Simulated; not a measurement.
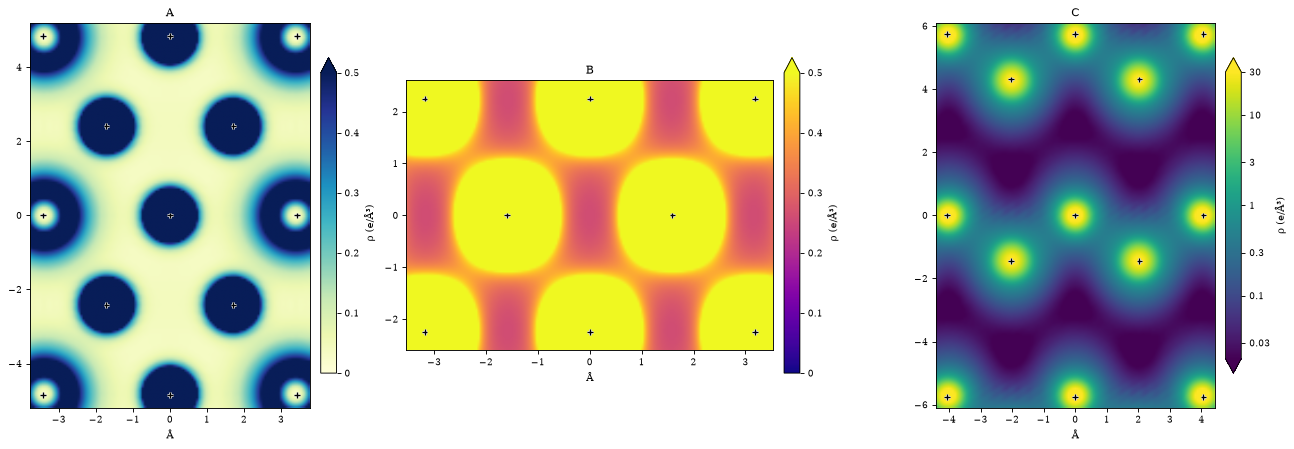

The valence pseudo-density of 3 systems, each on a plane through atoms (crosses mark nuclei in the plane).

Level of theory: DFT PBE, scalar-relativistic, plane waves, PAW.

System 1: Na3P, the (101) plane of the conventional cell. Space group Fm-3m; a generated structure, not necessarily the stable one; changed on purpose from its base cell (volume × 0.94).

```
Na P
1.0
     6.84938    0.00000    0.00000
     0.00000    6.84938    0.00000
     0.00000    0.00000    6.84938
Na P
12 4
Direct
  0.50000 0.00000 0.00000
  0.00000 0.50000 0.00000
  0.00000 0.00000 0.50000
  0.50000 0.50000 0.50000
  0.25000 0.25000 0.25000
  0.75000 0.75000 0.25000
  0.75000 0.25000 0.75000
  0.25000 0.75000 0.75000
  0.75000 0.25000 0.25000
  0.25000 0.75000 0.25000
  0.25000 0.25000 0.75000
  0.75000 0.75000 0.75000
  0.00000 0.00000 0.00000
  0.50000 0.50000 0.00000
  0.50000 0.00000 0.50000
  0.00000 0.50000 0.50000
```

System 2: W, the (11̄0) plane of the conventional cell. Space group Im-3m.

```cif
data_structure
_symmetry_space_group_name_H-M 'P 1'
_symmetry_Int_Tables_number 1
_cell_length_a 3.1836
_cell_length_b 3.1836
_cell_length_c 3.1836
_cell_angle_alpha 90.000
_cell_angle_beta 90.000
_cell_angle_gamma 90.000
_cell_volume 32.27
loop_
_atom_site_label
_atom_site_type_symbol
_atom_site_fract_x
_atom_site_fract_y
_atom_site_fract_z
_atom_site_occupancy
W1 W 0.00000 0.00000 0.00000 1
W2 W 0.50000 0.50000 0.50000 1
```

System 3: GaAs, the (011̄) plane of the calculation cell. Space group F-43m.

### Which map belongs to which system?

Panel A is system 1, Na3P: the plane holds Na and P. Na–P (2.97 Å): ρ is about 0.15 e/Å³ halfway. Panel B is system 2, W: the plane holds W. W–W (2.76 Å): the density is about 0.41 e/Å³ at the midpoint. Panel C is system 3, GaAs: the plane holds Ga and As. Ga–As (2.49 Å): ρ at the midpoint is about 0.47 e/Å³.

Timing: 3 timed runs behind this (PBE single point) took 6 to 15 s of wall time each, on 1 to 2 threads of various Arm Neoverse and Intel Xeon processors. Launch command of the longest: `dft run input.yaml --threads 1 --pin off --max-ram 2560MiB --backend cpu --events-out ev --progress --plain --runs-dir out`. The hosts were shared with other jobs. The program was a development build.
